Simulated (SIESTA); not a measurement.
# FeO (I4/mmm) in SIESTA: further runs, part 2 of 2

SIESTA 5.4.2.

## Step 3: Single point, LDA, collinear spin, ferromagnetic start, 10.05 Å³/atom

File FeO.fdf:

```
SystemName                      FeO
SystemLabel                     FeO
NumberOfSpecies                 2
NumberOfAtoms                   2
%block ChemicalSpeciesLabel
  1  26 Fe
  2   8 O
%endblock ChemicalSpeciesLabel

LatticeConstant                 1.0 Ang
%block LatticeVectors
    -1.5693982481     1.5693982481     2.0408621071
     1.5693982481    -1.5693982481     2.0408621071
     1.5693982481     1.5693982481    -2.0408621071
%endblock LatticeVectors
AtomicCoordinatesFormat         Fractional
%block AtomicCoordinatesAndAtomicSpecies
     0.0000000000     0.0000000000     0.0000000000  1  Fe
     0.5000000000     0.5000000000     0.0000000000  2  O
%endblock AtomicCoordinatesAndAtomicSpecies

%block kgrid.MonkhorstPack
    9   0   0  0.0
    0   9   0  0.0
    0   0   9  0.0
%endblock kgrid.MonkhorstPack
XC.Functional                   LDA
XC.Authors                      PW92
PAO.BasisSize                   DZP
PAO.EnergyShift                 0.003 Ry
Mesh.Cutoff                     800 Ry
Spin                            polarized
%block DM.InitSpin
    1   3.000
    2   0.000
%endblock DM.InitSpin
OccupationFunction              FD
ElectronicTemperature           0.05 eV
MaxSCFIterations                200
SCF.MustConverge                false
SCF.Mixer.Method                Pulay
SCF.Mixer.Weight                0.1
SCF.Mixer.History               10
SCF.DM.Tolerance                5.0e-05
SCF.H.Tolerance                 1.0e-03 eV
WriteForces                     true
Charge.Mulliken                 end
%block PAO.Basis
  Fe 5
  n=3 0 2
    2.635 0.000
  n=4 0 2
    7.489 0.000
  n=3 1 2
    2.949 0.000
  n=4 1 1
    7.489
  n=3 2 2
    4.849 0.000
%endblock PAO.Basis
```

Potentials or basis: PseudoDojo 0.4 standard (LDA files), DZP (energy shift 0.003 Ry; two zetas on semicore shells).

Launch:

```sh
siesta < FeO.fdf > FeO.out 2>&1
```

Run time: 69 s. Hardware: 1 thread of Intel Xeon Platinum 8488C (Sapphire Rapids), shared host; peak memory 0.26 GiB.

The run converged. Its results:

* Free energy: -3856.1335 eV
* Pressure: -13.1 GPa
* Band gap on the k mesh: none (metal or under the smearing width)
* Net moment: 3.99 μB per cell
* Site moments: Fe +3.64; O +0.35 μB

Caveat: short orbitals over semicore shells can move pressures by several GPa; the basis of atomic orbitals isn't converged, which shifts pressures, moduli and gaps; a cell with one magnetic atom can't hold antiferromagnetic order, which such compounds often take; semilocal functionals often make such compounds metallic where correlation or magnetic order opens a gap, which also shifts bond lengths.

## Step 4: Single point, LDA, collinear spin, ferromagnetic start, 10.27 Å³/atom

Changes to FeO.fdf since step 3:

```diff
@@ -11,5 +11,5 @@
 %block LatticeVectors
-    -1.5693982481     1.5693982481     2.0408621071
-     1.5693982481    -1.5693982481     2.0408621071
-     1.5693982481     1.5693982481    -2.0408621071
+    -1.5804507126     1.5804507126     2.0552348490
+     1.5804507126    -1.5804507126     2.0552348490
+     1.5804507126     1.5804507126    -2.0552348490
 %endblock LatticeVectors
```

Launch:

```sh
siesta < FeO.fdf > FeO.out 2>&1
```

Wall time 80 s (1 thread of Intel Xeon Platinum 8488C (Sapphire Rapids), shared host); peak memory 0.26 GiB.

The run converged. Its results:

| Quantity | Value |
| --- | --- |
| Free energy | -3856.0940 eV |
| Pressure | -16.4 GPa |
| Band gap on the k mesh | none (metal or under the smearing width) |
| Net moment | 4.00 μB per cell |
| Site moments | Fe +3.65; O +0.35 μB |

Caveat: short orbitals over semicore shells can move pressures by several GPa; the basis of atomic orbitals isn't converged, which shifts pressures, moduli and gaps; a cell with one magnetic atom can't hold antiferromagnetic order, which such compounds often take; semilocal functionals often make such compounds metallic where correlation or magnetic order opens a gap, which also shifts bond lengths.

## Step 5: Single point, LDA, collinear spin, ferromagnetic start, 10.48 Å³/atom

Changes to FeO.fdf since step 4:

```diff
@@ -11,5 +11,5 @@
 %block LatticeVectors
-    -1.5804507126     1.5804507126     2.0552348490
-     1.5804507126    -1.5804507126     2.0552348490
-     1.5804507126     1.5804507126    -2.0552348490
+    -1.5913507171     1.5913507171     2.0694093304
+     1.5913507171    -1.5913507171     2.0694093304
+     1.5913507171     1.5913507171    -2.0694093304
 %endblock LatticeVectors
```

Launch:

```sh
siesta < FeO.fdf > FeO.out 2>&1
```

Run time: 78 s. Hardware: 1 thread of Intel Xeon Platinum 8488C (Sapphire Rapids), shared host; peak memory 0.26 GiB.

It converged, with:

```yaml
Free_energy: -3856.0462 eV
Pressure: -19.4 GPa
Band_gap_on_the_k_mesh: none (metal or under the smearing width)
Net_moment: 4.00 μB per cell
Site_moments: Fe +3.66; O +0.34 μB
```

Caveat: short orbitals over semicore shells can move pressures by several GPa; the basis of atomic orbitals isn't converged, which shifts pressures, moduli and gaps; a cell with one magnetic atom can't hold antiferromagnetic order, which such compounds often take; semilocal functionals often make such compounds metallic where correlation or magnetic order opens a gap, which also shifts bond lengths.

## Step 6: Single point, LDA, collinear spin, ferromagnetic start, 10.70 Å³/atom

Changes to FeO.fdf since step 5:

```diff
@@ -11,5 +11,5 @@
 %block LatticeVectors
-    -1.5913507171     1.5913507171     2.0694093304
-     1.5913507171    -1.5913507171     2.0694093304
-     1.5913507171     1.5913507171    -2.0694093304
+    -1.6021034130     1.6021034130     2.0833922500
+     1.6021034130    -1.6021034130     2.0833922500
+     1.6021034130     1.6021034130    -2.0833922500
 %endblock LatticeVectors
```

Potentials or basis: PseudoDojo 0.4 standard (LDA files), DZP (energy shift 0.003 Ry; two zetas on semicore shells).

Launch:

```sh
siesta < FeO.fdf > FeO.out 2>&1
```

It took 79 s on 1 thread of Intel Xeon Platinum 8488C (Sapphire Rapids), shared host; peak memory 0.26 GiB.

Results (log left out):

```yaml
Free_energy: -3855.9910 eV
Pressure: -21.9 GPa
Band_gap_on_the_k_mesh: none (metal or under the smearing width)
Net_moment: 4.00 μB per cell
Site_moments: Fe +3.67; O +0.34 μB
```

Caveat: short orbitals over semicore shells can move pressures by several GPa; the basis of atomic orbitals isn't converged, which shifts pressures, moduli and gaps; a cell with one magnetic atom can't hold antiferromagnetic order, which such compounds often take; semilocal functionals often make such compounds metallic where correlation or magnetic order opens a gap, which also shifts bond lengths.

## Step 7: Single point, LDA, collinear spin, ferromagnetic start, 10.91 Å³/atom

Changes to FeO.fdf since step 6:

```diff
@@ -11,5 +11,5 @@
 %block LatticeVectors
-    -1.6021034130     1.6021034130     2.0833922500
-     1.6021034130    -1.6021034130     2.0833922500
-     1.6021034130     1.6021034130    -2.0833922500
+    -1.6127136786     1.6127136786     2.0971899518
+     1.6127136786    -1.6127136786     2.0971899518
+     1.6127136786     1.6127136786    -2.0971899518
 %endblock LatticeVectors
```

Launch:

```sh
siesta FeO.fdf > FeO.out 2>&1
```

Run time: 73 s. Hardware: 1 thread of Intel Xeon Platinum 8488C (Sapphire Rapids), shared host; peak memory 0.26 GiB.

Results (log left out):

```yaml
Free_energy: -3855.9296 eV
Pressure: -24.1 GPa
Band_gap_on_the_k_mesh: none (metal or under the smearing width)
Net_moment: 4.00 μB per cell
Site_moments: Fe +3.67; O +0.33 μB
```

Caveat: short orbitals over semicore shells can move pressures by several GPa; the basis of atomic orbitals isn't converged, which shifts pressures, moduli and gaps; a cell with one magnetic atom can't hold antiferromagnetic order, which such compounds often take; semilocal functionals often make such compounds metallic where correlation or magnetic order opens a gap, which also shifts bond lengths.

## Step 8: Single point, LDA, collinear spin, ferromagnetic start, 11.12 Å³/atom

Changes to FeO.fdf since step 7:

```diff
@@ -11,5 +11,5 @@
 %block LatticeVectors
-    -1.6127136786     1.6127136786     2.0971899518
-     1.6127136786    -1.6127136786     2.0971899518
-     1.6127136786     1.6127136786    -2.0971899518
+    -1.6231861388     1.6231861388     2.1108084499
+     1.6231861388    -1.6231861388     2.1108084499
+     1.6231861388     1.6231861388    -2.1108084499
 %endblock LatticeVectors
```

Launch:

```sh
siesta < FeO.fdf > FeO.out 2>&1
```

It took 83 s on 1 thread of Intel Xeon Platinum 8488C (Sapphire Rapids), shared host; peak memory 0.28 GiB.

The run converged. Its results:

```
Free energy            : -3855.8625 eV
Pressure               : -26.1 GPa
Band gap on the k mesh : none (metal or under the smearing width)
Net moment             : 4.00 μB per cell
Site moments           : Fe +3.68; O +0.33 μB
```

Caveat: short orbitals over semicore shells can move pressures by several GPa; the basis of atomic orbitals isn't converged, which shifts pressures, moduli and gaps; a cell with one magnetic atom can't hold antiferromagnetic order, which such compounds often take; semilocal functionals often make such compounds metallic where correlation or magnetic order opens a gap, which also shifts bond lengths.

## Step 9: Single point, LDA, collinear spin, ferromagnetic start, 11.34 Å³/atom

Changes to FeO.fdf since step 8:

```diff
@@ -11,5 +11,5 @@
 %block LatticeVectors
-    -1.6231861388     1.6231861388     2.1108084499
-     1.6231861388    -1.6231861388     2.1108084499
-     1.6231861388     1.6231861388    -2.1108084499
+    -1.6335251827     1.6335251827     2.1242534522
+     1.6335251827    -1.6335251827     2.1242534522
+     1.6335251827     1.6335251827    -2.1242534522
 %endblock LatticeVectors
```

Potentials or basis: PseudoDojo 0.4 standard (LDA files), DZP (energy shift 0.003 Ry; two zetas on semicore shells).

Launch:

```sh
siesta < FeO.fdf > FeO.out 2>&1
```

Run time: 77 s. Hardware: 1 thread of Intel Xeon Platinum 8488C (Sapphire Rapids), shared host; peak memory 0.28 GiB.

Results (log left out):

* Free energy: -3855.7903 eV
* Pressure: -27.9 GPa
* Band gap on the k mesh: none (metal or under the smearing width)
* Net moment: 4.00 μB per cell
* Site moments: Fe +3.68; O +0.32 μB

Caveat: short orbitals over semicore shells can move pressures by several GPa; the basis of atomic orbitals isn't converged, which shifts pressures, moduli and gaps; a cell with one magnetic atom can't hold antiferromagnetic order, which such compounds often take; semilocal functionals often make such compounds metallic where correlation or magnetic order opens a gap, which also shifts bond lengths.

## Step 10: Equation of state, LDA, collinear spin, ferromagnetic start

This step only gathers the single runs of the series.

What came out:

* Equilibrium volume: 9.40 Å³/atom (rough: see the caveat)
* Bulk modulus at fixed shape and positions: 226 GPa (rough)

Energy against volume, from the lowest point:
| volume (Å³/atom) | energy (meV/atom) |
| --- | --- |
| 10.053 | 0.00 |
| 10.267 | 19.71 |
| 10.481 | 43.65 |
| 10.695 | 71.22 |
| 10.909 | 101.91 |
| 11.123 | 135.48 |
| 11.337 | 171.58 |

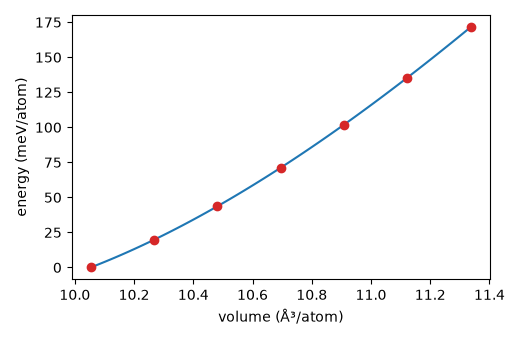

E(V) and its fit.

Caveat: the minimum lies outside the volumes run; short orbitals over semicore shells can move pressures by several GPa; the cell was scaled at fixed shape and fractional positions, which overstates the stiffness of a crystal with free parameters, most of all of layers and chains; the basis of atomic orbitals isn't converged, which shifts pressures, moduli and gaps.
